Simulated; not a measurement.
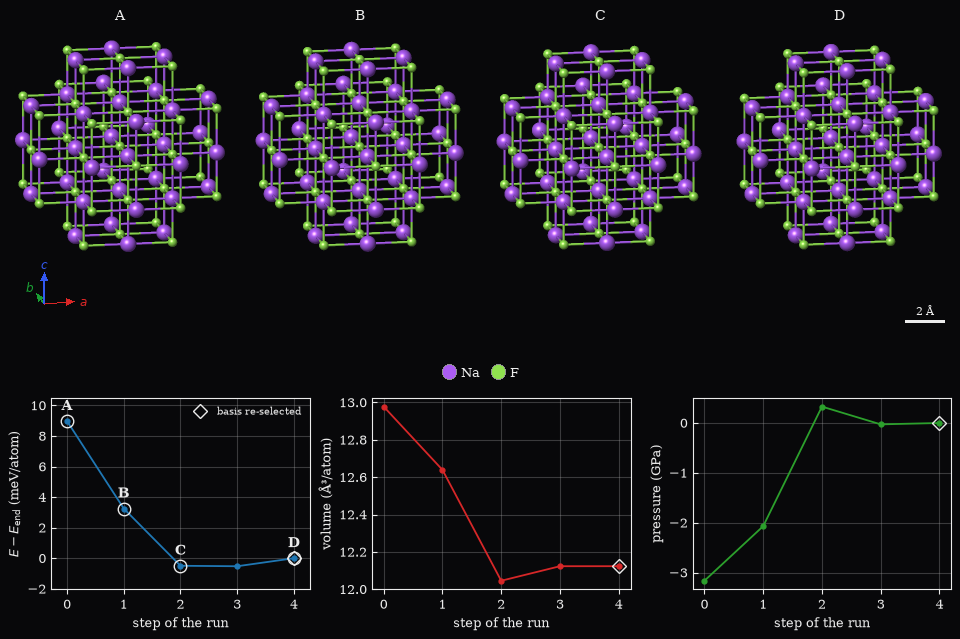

Frames of a relaxation of crystalline NaF (built on the database structure type), marked on the history of the run. The picture is a ball-and-stick view of the conventional cell (4 times the calculation's cell), seen slightly off an axis. Lengths and directions refer to the drawn axes.

Level of theory: DFT, r2SCAN, plane waves, PAW. Settings: plane-wave cutoff 500 eV; k-point mesh 8 × 8 × 8; occupations fermi dirac; smearing width 0.02 eV; no spin polarisation; cell and atoms relaxed; force threshold 0.005 eV/Å.

Q: What happens along the run?

A: The atoms keep their places relative to the cell (all moves are under 0.005 Å). Cell: a = b = c 4.700 → 4.594 Å (−2.2 %). Volume −6.6 %. Among the contacts that change: Na–Na 3.323 → 3.249 Å, F–Na 2.350 → 2.297 Å. The space group stays Fm-3m (No. 225). The energy falls by 9.0 meV per atom in 3 accepted moves (4 points after the start). All forces vanish by symmetry, so only the cell relaxes. The pressure goes from −3.16 to 0.00 GPa. At 1 point the geometry stayed and the basis and grid were re-selected for the new cell (energy shift of 0.5 meV per atom at most each time). Energy changes below include the shifts from bases selected anew. From step 0 to 1: volume −2.6 %, energy −5.7 meV per atom. From step 1 to 2: volume −4.7 %, energy −3.7 meV per atom. From step 2 to 4: volume +0.6 %, energy +0.5 meV per atom.

```json
{"step": "0", "E − E(0), meV/atom": "0.00", "pressure, GPa": "-3.16", "volume, Å³/atom": "12.978", "note": ""}
{"step": "1", "E − E(0), meV/atom": "-5.72", "pressure, GPa": "-2.07", "volume, Å³/atom": "12.639", "note": ""}
{"step": "2", "E − E(0), meV/atom": "-9.47", "pressure, GPa": "0.33", "volume, Å³/atom": "12.045", "note": ""}
{"step": "3", "E − E(0), meV/atom": "-9.50", "pressure, GPa": "-0.03", "volume, Å³/atom": "12.123", "note": ""}
{"step": "4", "E − E(0), meV/atom": "-8.97", "pressure, GPa": "0.00", "volume, Å³/atom": "12.123", "note": "same geometry, new basis"}
```

The r2SCAN relaxation behind this (2 atoms in its input) took 3.8 s of wall time on 2 threads of AMD EPYC 7R13 (Zen 3), with a peak memory of 0.49 GiB. Launch command: `dft run input.yaml --threads 2 --pin off --max-ram 29491MiB --backend cpu --events-out ev --progress --plain --runs-dir out`. The host was shared, and the program was a development build.
